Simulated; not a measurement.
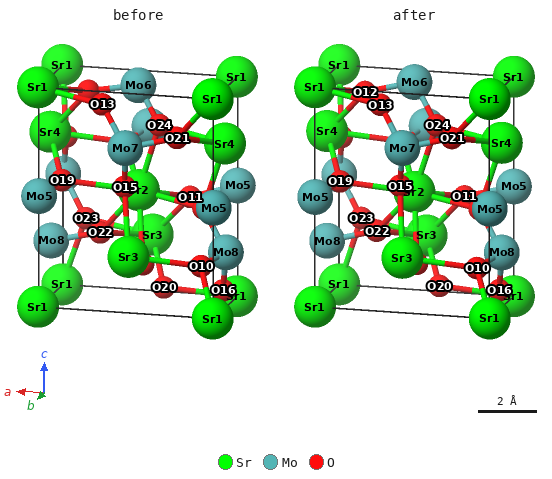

The structure of crystalline SrMoO4 (set up in P1) before (left) and after (right) a relaxation, at one scale.

The picture is a ball-and-stick view of the cell of the calculation, seen from a free direction.

Method: DFT r2SCAN, scalar-relativistic, plane waves, PAW.

The input:
```yaml
crystal:
  lattice:
    - [-2.7059315137, -2.7059315137, 5.992692122]
    - [-2.7059315137, -2.7059315137, -5.992692122]
    - [5.4118630274, -5.4118630274, 0.0]
  atoms:
    - { symbol: Sr, position: [0.003547338, 0.0047082959, 0.0007229956] }
    - { symbol: Sr, position: [0.4958452574, 0.502921278, 0.5086573634] }
    - { symbol: Sr, position: [0.4870773738, 0.9958888722, 0.2549570304] }
    - { symbol: Sr, position: [1.0034078205, 0.4968669428, 0.7467620431] }
    - { symbol: Mo, position: [-0.0013257423, -0.0015638917, 0.5049203669] }
    - { symbol: Mo, position: [0.4979888119, 0.5056981342, -0.0133824253] }
    - { symbol: Mo, position: [0.5042227962, 1.0024910005, 0.7504034178] }
    - { symbol: Mo, position: [0.9987469567, 0.4929779428, 0.2508496363] }
    - { symbol: O, position: [0.6019196021, 0.2715214773, 0.6978147477] }
    - { symbol: O, position: [0.1047548611, 0.7584054339, 0.2088356669] }
    - { symbol: O, position: [0.2575708027, 0.0987882837, 0.4494070999] }
    - { symbol: O, position: [0.7704976359, 0.606305048, 0.9565854891] }
    - { symbol: O, position: [0.6408151045, 0.9710890954, 0.9390087096] }
    - { symbol: O, position: [0.1310640767, 0.4653447332, 0.4412557787] }
    - { symbol: O, position: [0.5265967321, 0.8724290281, 0.559749724] }
    - { symbol: O, position: [0.0316782523, 0.3727567261, 0.0631957252] }
    - { symbol: O, position: [0.9616044671, 0.1289513463, 0.6905148167] }
    - { symbol: O, position: [0.4546657434, 0.6239045097, 0.1853679756] }
    - { symbol: O, position: [0.9053086128, 0.7335206565, 0.5555777493] }
    - { symbol: O, position: [0.3903461266, 0.2332994728, 0.0431642279] }
    - { symbol: O, position: [0.224664133, 0.8867027964, 0.7998938996] }
    - { symbol: O, position: [0.7301971381, 0.4070959899, 0.2933620162] }
    - { symbol: O, position: [0.8657303469, 0.0296389133, 0.3123787744] }
    - { symbol: O, position: [0.3744101531, 0.5339370664, 0.8146247762] }
basis:
  ecutwfc: 500
  xc_grid: 3
kpoints:
  mp_grid: { grid: [2, 2, 2], shift: [0.5, 0.5, 0.5] }
hamiltonian:
  xc: r2scan
scf:
  occupations: { method: gaussian, width: 0.02 }
output:
  forces: true
  stress: false
  eigenvalues: true
relax:
  adjacent_minimum: "off"
  f_tol: 0.03
  max_steps: 25
```

Launched with:
```bash
dft run input.yaml --threads 8 --pin off --max-ram 14336MiB --backend cpu --events-out ev --progress --plain --runs-dir out
```

Describe what moved and what it gained.

After 2 accepted moves (3 points after the start) the energy has fallen by 0.990 eV per cell of the calculation. The largest force component goes from 6.5 to 0.014 eV/Å. 1 step only repeated the SCF at the same geometry. Mo6 moves most: 0.12 Å along [0 −1 2]. By element the largest moves are Mo 0.12 Å, O 0.10 Å, Sr 0.08 Å. The lattice vectors keep their values. Near-neighbour distances that change, for instance: Mo6–O24 1.641 → 1.773 Å, Sr3–O22 2.715 → 2.614 Å, Sr1–O10 2.680 → 2.583 Å, Sr2–O19 2.698 → 2.613 Å. Among the angles between lasting bonds that change: O12–Mo6–O24 113.4° → 107.7°, O18–Mo6–O20 102.5° → 107.7°, O10–Mo8–O22 108.6° → 113.1°. The space group (tolerance 0.01 Å) goes from P1 (No. 1) to I4_1/a (No. 88). The run took 17 s on 8 threads of Intel(R) Xeon(R) Platinum 8488C (Sapphire Rapids) (shared host), peak memory 1.5 GiB.
